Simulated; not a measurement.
# Al (slab): what the fields show

Input

```
crystal:
  lattice:
    - [5.714302768, 0.0, 0.0]
    - [-2.857151384, 4.948731362, 0.0]
    - [0.0, 0.0, 20.6657086725]
  atoms:
    - { symbol: Al, position: [0.3333333333, 0.1666666667, 0.3871147187] }
    - { symbol: Al, position: [0.3333333333, 0.6666666667, 0.3871147187] }
    - { symbol: Al, position: [0.8333333333, 0.1666666667, 0.3871147187] }
    - { symbol: Al, position: [0.8333333333, 0.6666666667, 0.3871147187] }
    - { symbol: Al, position: [0.6666666667, 0.3333333333, 0.5] }
    - { symbol: Al, position: [0.6666666667, 0.8333333333, 0.5] }
    - { symbol: Al, position: [0.1666666667, 0.3333333333, 0.5] }
    - { symbol: Al, position: [0.1666666667, 0.8333333333, 0.5] }
    - { symbol: Al, position: [0.0, 0.5, 0.6128852813] }
    - { symbol: Al, position: [0.0, 0.0, 0.6128852813] }
    - { symbol: Al, position: [0.5, 0.5, 0.6128852813] }
    - { symbol: Al, position: [0.5, 0.0, 0.6128852813] }
basis:
  ecutwfc: 420
kpoints:
  mp_grid: { grid: [4, 4, 1] }
hamiltonian:
  xc: pbe
scf:
  occupations: { method: gaussian, width: 0.1 }
output:
  forces: true
  eigenvalues: true
  write_density: true
  write_potential: true
  elf: true
  volumetric_format: npy
relax:
  adjacent_minimum: "off"
  f_tol: 0.03
  max_steps: 70
  constraints: [{ sites: [0, 1, 2, 3] }]
efield:
  axis: 3
  dipole_correction: true
  ramp_width: 0.04
```

Command:

```sh
dft run input.yaml --threads 2 --pin off --max-ram 6144MiB --backend cpu --events-out ev --progress --plain --runs-dir out
```

The fields are those of the relaxed geometry.

Method: DFT PBE, scalar-relativistic, plane waves, PAW.

Core electrons are frozen (PAW), and the valence fields are smoothed inside the atomic spheres.

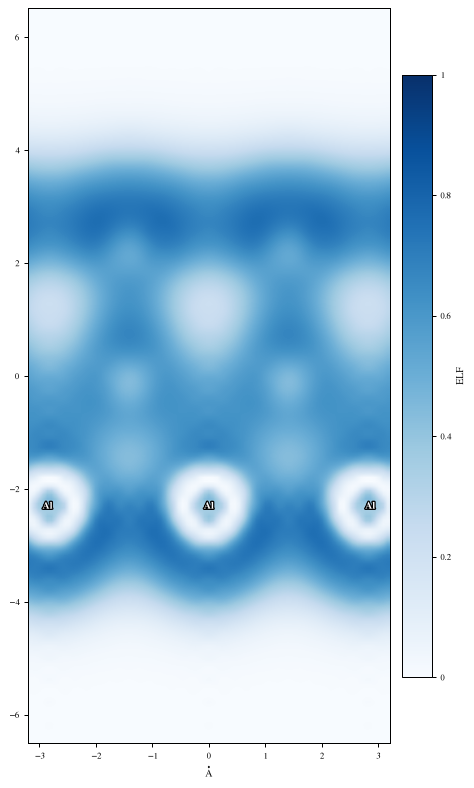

Figure 1. ELF on the (100) plane of the calculation cell, a cut from vacuum to vacuum.

### What do the fields say about this system?

Atoms in the plane: Al.
Atoms just off the plane (Al, 0.8 Å away) can leave unmarked features too.
Al–Al (2.86 Å): the ELF peaks at about 0.70 between the atoms.

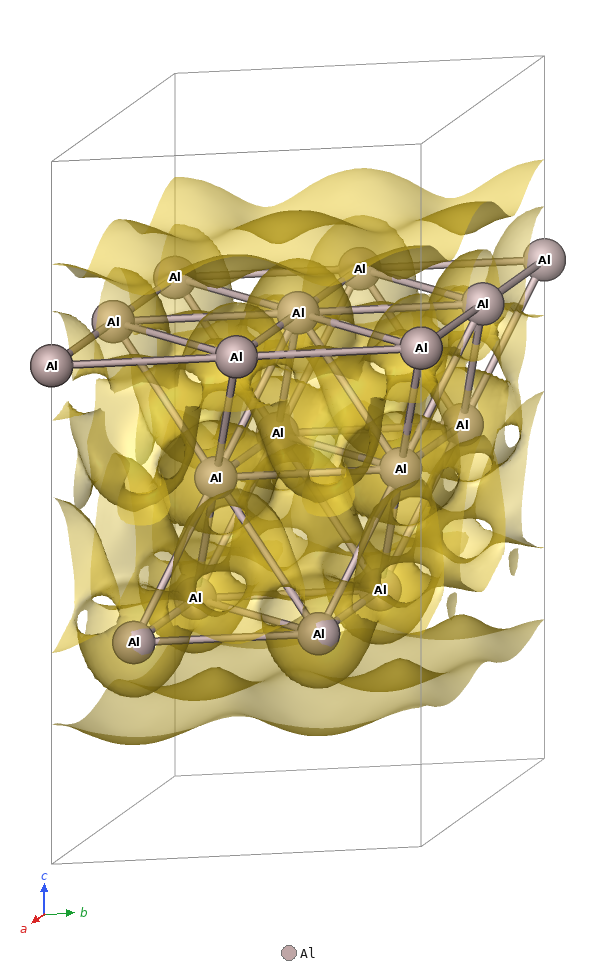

Figure 2. Isosurface of the electron localisation function at 0.55 (yellow), seen slightly off an axis. Only the valence region is drawn (cores and ρ < 0.01 e/Å³ removed). Sticks mark near contacts.

### Describe the localisation domains.

The ELF exceeds this value in sheets that run through the cell in two directions, counted in one cell of 12 atoms. Counts are for one cell; the picture repeats the cell along the surface. There are no localised bonds or lone pairs at this value.


Al–Al (2.84 Å): the ELF peaks at about 0.65 between the atoms.

### Metal or insulator at this level of theory?

It has no gap at the Fermi level in this calculation.

Time and hardware: the PBE relaxation behind this (12 atoms in its input) took 10 s (wall time) on 2 threads of Arm Neoverse V1, with a peak memory of 0.6 GiB. The host was shared, and the program was a development build.
